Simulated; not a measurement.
Here is a crystal structure:

```
In Ga N
1.0
    10.04237    0.00000    0.00000
     0.00000    5.79317    0.00000
     0.00000    0.00000    5.41120
In Ga N
4 8 12
Cartesian
  0.0000 3.9078 2.6511
  0.0000 1.8853 5.3567
  5.0212 1.0112 2.6511
  5.0212 4.7819 5.3567
  6.7324 3.8430 2.6654
  8.3312 0.9465 2.6654
  8.3312 4.8467 5.3710
  6.7324 1.9501 5.3710
  1.7112 0.9465 2.6654
  3.3100 3.8430 2.6654
  3.3100 1.9501 5.3710
  1.7112 4.8467 5.3710
  6.8287 3.7872 4.6485
  8.2349 0.8907 4.6485
  8.2349 4.9025 1.9429
  6.8287 2.0059 1.9429
  0.0000 4.0097 4.8421
  0.0000 1.7834 2.1365
  1.8075 0.8907 4.6485
  3.2137 3.7872 4.6485
  3.2137 2.0059 1.9429
  1.8075 4.9025 1.9429
  5.0212 1.1132 4.8421
  5.0212 4.6800 2.1365
```

Q: Interpret the file: composition, symmetry and coordination.

A: The solid is InGa₂N₃. The structure has Cmc2_1 (No. 36) symmetry and a base-centred orthorhombic lattice. In the cell are 4 In, 8 Ga, 12 N, which makes 4 formula units. Each In atom has four N in a tetrahedral arrangement at 2.18 to 2.19 Å around it. The Ga atoms are each bonded to four N in a tetrahedral arrangement at 1.98 to 1.99 Å. N takes two kinds of site: 8b with three Ga and one In in a distorted tetrahedral arrangement (1.98 to 1.99 Å to Ga, 2.18 Å to In); 4a with two In and two Ga in a distorted tetrahedral arrangement (2.19 Å to In, 1.98 Å to Ga). The bonds build a three-dimensional framework.

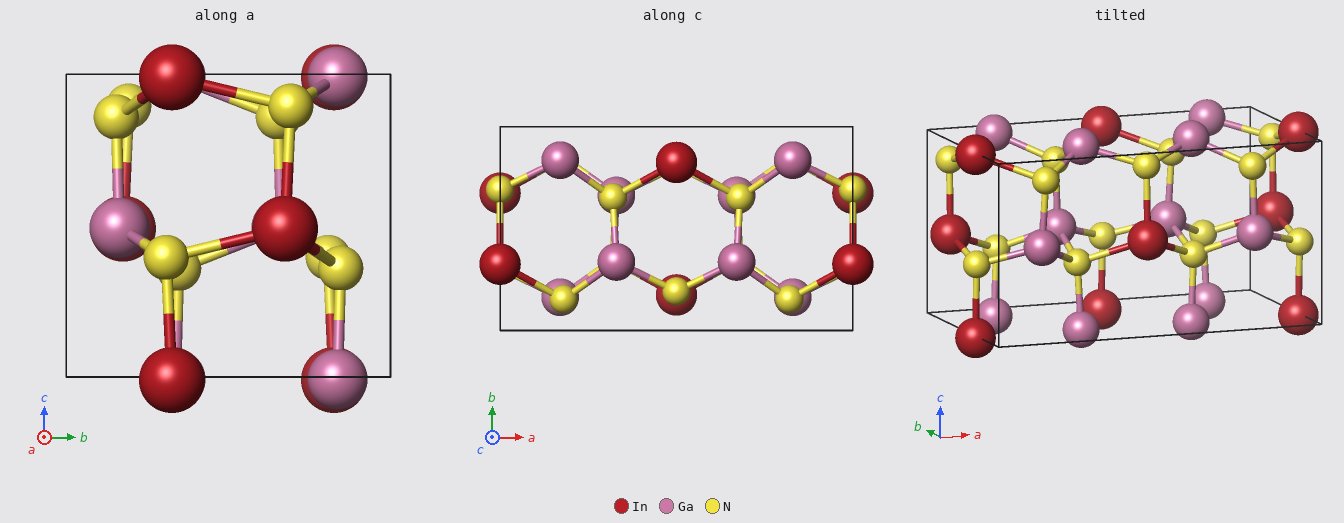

A ball-and-stick picture of a crystal structure, seen along the a axis, along the c axis and slightly off an axis. The conventional unit cell is drawn as a box. Colours: indium red, gallium pink, nitrogen yellow.

It goes back to a structure listed in the Materials Project. It was relaxed with the program, DFT PBE, scalar-relativistic, plane waves, PAW under a constraint or pressure on the cell, so some stress remains.

Timing: the run behind this (12 atoms in its input) took 3.2 min (wall time) on 2 threads of Intel Xeon at 2.5 GHz (Skylake/Cascade Lake), with a peak memory of 0.74 GiB. Launch command: `dft run input.yaml --threads 2 --pin off --max-ram 5120MiB --backend cpu --events-out ev --progress --plain --runs-dir out`. The host was shared, and the program was a development build.
